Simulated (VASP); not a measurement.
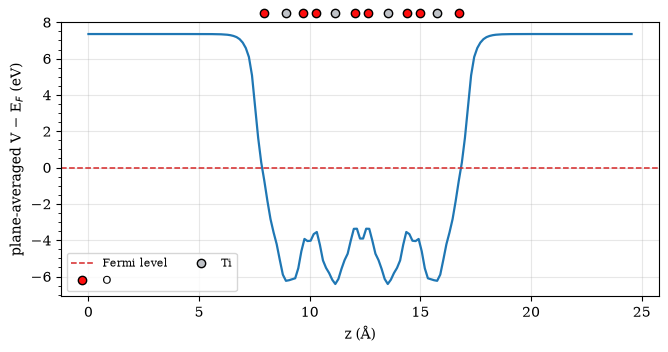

Figure 1: TiO₂ (slab). Plane average of the electrostatic potential (local pseudopotential plus Hartree) felt by an electron across the slab. Circles mark the heights of the atoms.

All numbers below come from VASP, Kohn-Sham DFT of a periodic cell, PBEsol, VASP PAW PBE potentials, recommended.

Input

```
  ALGO = Normal
  DIPOL = 0.5 0.5 0.500
  EDIFF = 1E-6
  ENCUT = 520
  GGA = PS
  IDIPOL = 3
  ISIF = 2
  ISMEAR = 0
  KPAR = 8
  LASPH = True
  LCHARG = True
  LDIPOL = True
  LREAL = False
  LVACPOTAV = True
  LVHAR = True
  LWAVE = False
  NELM = 60
  PREC = Accurate
  SIGMA = 0.05
```

Run with:

```sh
cat potpaw_PBE.64/O/POTCAR potpaw_PBE.64/Ti_sv/POTCAR > POTCAR
mpirun -np 8 vasp_std > vasp.out
```

### How far above the Fermi level of the calculation is the vacuum level?

7.4 eV. The slab has a gap, so where the Fermi level lies in it, or at its edge, is a convention, and this isn't a work function in the metallic sense.

### What are the slab's thickness and the vacuum gap?

The outermost nuclei are 8.8 Å apart, in 12 atomic planes; the rest of the cell's height, 15.9 Å, is vacuum.

Cost: the VASP run behind this took 3.9 min of wall time on 8 MPI ranks of Intel Xeon Platinum 8488C (Sapphire Rapids). The host was shared with other jobs, which can slow a run.
